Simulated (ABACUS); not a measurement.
## Energy of Ca3SnO along an even scaling of the cell

System: Ca3SnO (Pm-3m, 5 atoms in the cell).
Method: Kohn-Sham DFT of a periodic cell, PBE, PseudoDojo NC SR 0.4.1 PBE standard, no spin polarisation (ABACUS 3.10.1).

The 7 runs differ only in the geometry, by an even scaling of the cell at fixed fractional positions. The structure derives from an entry of the Crystallography Open Database.

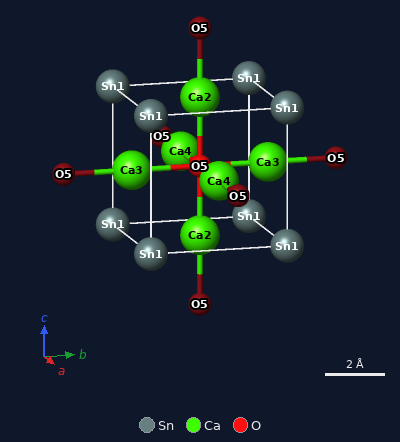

Figure 1. The structure of run 4 (ball-and-stick view of the cell of the calculation, seen slightly off an axis; neighbours outside the cell are drawn fainter; atoms are numbered from 1 in the order of the input).

### Input of run 4
```
INPUT_PARAMETERS
suffix              Ca3SnO
calculation         scf
basis_type          pw
pseudo_dir          ./
symmetry            1
dft_functional      pbe
ecutwfc             84
pseudo_rcut         10
nspin               1
nbands              30
ks_solver           dav
smearing_method     fd
smearing_sigma      0.00367493
scf_thr             1e-08
scf_nmax            100
mixing_type         broyden
mixing_beta         0.7
cal_force           1
cal_stress          1
kpar                4
```

### File STRU of run 4
```
ATOMIC_SPECIES
Sn 118.7100 Sn.upf
Ca 40.0780 Ca.upf
O 15.9990 O.upf

LATTICE_CONSTANT
1.8897261246

LATTICE_VECTORS
4.8340000000 0.0000000000 0.0000000000
0.0000000000 4.8340000000 0.0000000000
0.0000000000 0.0000000000 4.8340000000

ATOMIC_POSITIONS
Direct

Sn
0.0
1
0.0000000000 0.0000000000 0.0000000000 1 1 1

Ca
0.0
3
0.5000000000 0.5000000000 0.0000000000 1 1 1
0.5000000000 0.0000000000 0.5000000000 1 1 1
0.0000000000 0.5000000000 0.5000000000 1 1 1

O
0.0
1
0.5000000000 0.5000000000 0.5000000000 1 1 1
```

### File KPT of run 4
```
K_POINTS
0
Gamma
6 6 6 0 0 0
```

Command:
```bash
OMP_NUM_THREADS=1 mpirun -np 4 abacus > log
```

Run 2 differs from it as follows:
```diff
-4.8340000000 0.0000000000 0.0000000000
-0.0000000000 4.8340000000 0.0000000000
-0.0000000000 0.0000000000 4.8340000000
+4.7686676669 0.0000000000 0.0000000000
+0.0000000000 4.7686676669 0.0000000000
+0.0000000000 0.0000000000 4.7686676669
```

### Results, with one run withheld

| run | volume per atom (Å³) | free energy per atom, from the lowest run given (meV) | pressure (GPa) |
| --- | --- | --- | --- |
| 1 | 21.236 | 17.98 | 4.18 |
| 2 | 21.688 | ? | ? |
| 3 | 22.140 | 2.37 | 1.43 |
| 4 | 22.592 | 0.00 | 0.25 |
| 5 | 23.044 | 0.78 | −0.81 |
| 6 | 23.495 | 4.43 | −1.77 |
| 7 | 23.947 | 10.61 | −2.63 |

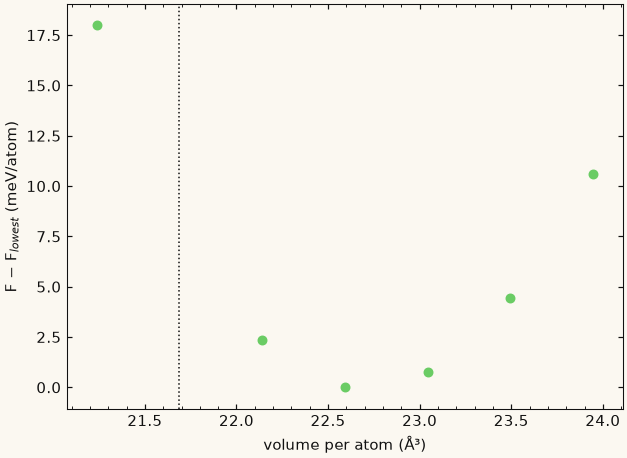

Figure 2. Free energy per atom of the runs given; the dotted line marks run 2.

What should run 2 give?

A cubic polynomial in V^(−2/3) (the Birch–Murnaghan form), fitted to the 6 runs given, misses them by at most 0.01 meV per atom. With x = V^(−2/3) − 0.12469 Å⁻², it reads F = −0.083486 − 55.434 x + 5.6088e+05 x² + 4.287e+05 x³ (meV per atom). At run 2 it gives 8.23 meV per atom, and the run itself gives 8.23. The slope of the fit gives a pressure −dF/dV of 2.74 GPa there, and the run prints 2.73 GPa. The fit has its minimum at 22.698 Å³ per atom, where V d²F/dV² gives 54.8 GPa: the bulk modulus at this level, since symmetry fixes the shape and the positions.

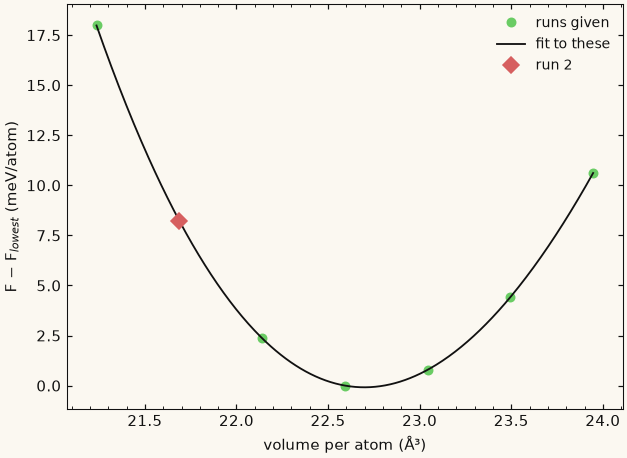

Figure 3. The fit and the withheld run.

### Some lines of the output (run 2)
```
[...]
                             Volume (A^3) = 108.44
 E_Fermi        0.7409764982         10.0815024599
 E_Fermi        0.7245628443         9.8581832418
 E_Fermi        0.7357657498         10.0106065901
 E_Fermi        0.7341703154         9.9888995913
 E_Fermi        0.7345745056         9.9943988814
 E_Fermi        0.7346211121         9.9950329950
 E_Fermi        0.7346651551         9.9956322318
 E_KS(sigma->0) -423.3992468427      -5760.6422859687
 E_Fermi        0.7346668760         9.9956556453
 final etot is -5760.6432923 eV
 EFERMI = 9.9956556453 eV
 TOTAL-PRESSURE: 27.325530 KBAR
 !FINAL_ETOT_IS -5760.6432922860703911 eV
```

Time and hardware: 7 timed runs behind this (PBE equation of state; inputs of 5 atoms) took 36 to 54 s of wall time each (median 37 s), on 4 MPI ranks of Intel Xeon Platinum 8375C (Ice Lake). The hosts were shared, so the times are rough.
